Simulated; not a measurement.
## Electronic structure of SnO$_{2}$ in real space

Input file:

```
crystal:
  lattice:
    - [-1.9861130365, 1.9861130365, 5.0901677903]
    - [1.9861130365, -1.9861130365, 5.0901677903]
    - [1.9861130365, 1.9861130365, -5.0901677903]
  atoms:
    - { symbol: Sn, position: [0.768625363, 0.25, 0.518625363] }
    - { symbol: Sn, position: [-0.018625363, 0.0, -0.018625363] }
    - { symbol: O, position: [0.8253192343, 0.7969975834, 0.0283216509] }
    - { symbol: O, position: [0.9246807657, 0.4530024166, 0.4716783491] }
    - { symbol: O, position: [0.2138323106, 0.2030024166, 0.010829894] }
    - { symbol: O, position: [0.5361676894, 0.0469975834, 0.489170106] }
basis:
  ecutwfc: 420
kpoints:
  mp_grid: { grid: [10, 10, 10] }
hamiltonian:
  xc: lda
scf:
  occupations: { method: gaussian, width: 0.05 }
output:
  forces: true
  stress: true
  eigenvalues: true
  write_density: true
  write_potential: true
  elf: true
  volumetric_format: npy
```

Command:

```sh
dft run input.yaml --threads 2 --pin off --max-ram 5120MiB --backend cpu --events-out ev --progress --plain --runs-dir out
```

Below, planes, directions and counts refer to the conventional cell (a = 10.93 Å, b = 3.97 Å, c = 3.97 Å, α = 90.00°, β = 111.32°, γ = 90.00°).

Space group C2/m; a cell that goes back to a database of computed crystals (as listed there, or changed since), not necessarily the ambient phase; not relaxed (largest force 0.7 eV/Å).

These are results of DFT LDA, scalar-relativistic, plane waves, PAW, not measurements.

In a PAW calculation such maps are meaningful between the atoms, not at the nuclei.

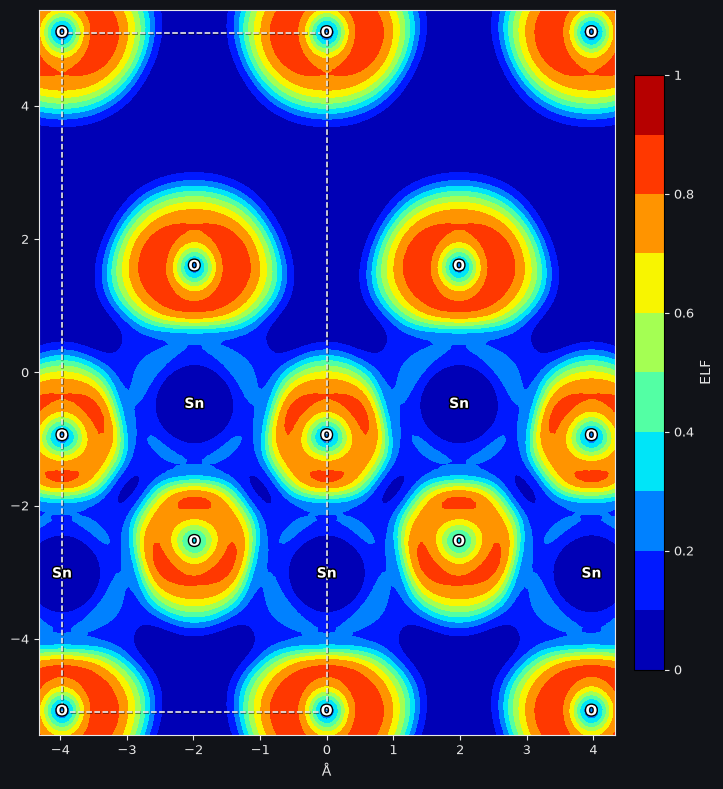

Figure 1. ELF on the (101̄) plane of the conventional cell.

Question: Describe what can be read from this map.

Answer: The plane passes through Sn and O nuclei.
Sn–O (2.07 Å): the ELF peaks at about 0.80 in the valence shell of O, 0.6 Å from its nucleus, and is about 0.25 at the midpoint; no localised pair shows between them.
The ELF also peaks beside O, away from the bonds: lone-pair regions.

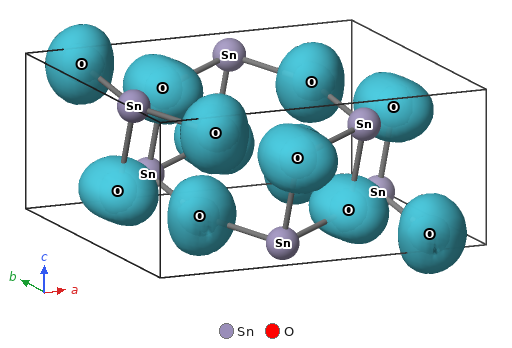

Figure 2. Isosurface of the electron localisation function at 0.75 (cyan), seen at an oblique angle. Only the valence region is drawn (cores and ρ < 0.01 e/Å³ removed). Sticks mark near contacts.

Question: What do the ELF domains correspond to?

Answer: At this value the surface marks out eight regions wrapped around O (the valence shell of each), counted in one cell of 12 atoms. Regions shared between cells count once.


Sn–O (2.01 Å): the ELF peaks at about 0.80 in the valence shell of O, 0.6 Å from its nucleus, and is about 0.25 at the midpoint (no localised pair shows between them).

Question: Metal or insulator at this level of theory?

Answer: It is gapped, with a Kohn–Sham gap of 1.6 eV on the k-point mesh, an upper bound to the gap of this method.

Run time: a run of the LDA single point behind this (6 atoms in its input) took 29 s of wall time on 2 threads of Intel Xeon Platinum 8375C (Ice Lake), with a peak memory of 0.77 GiB. The host was shared, so the time is rough. The program was a development build.
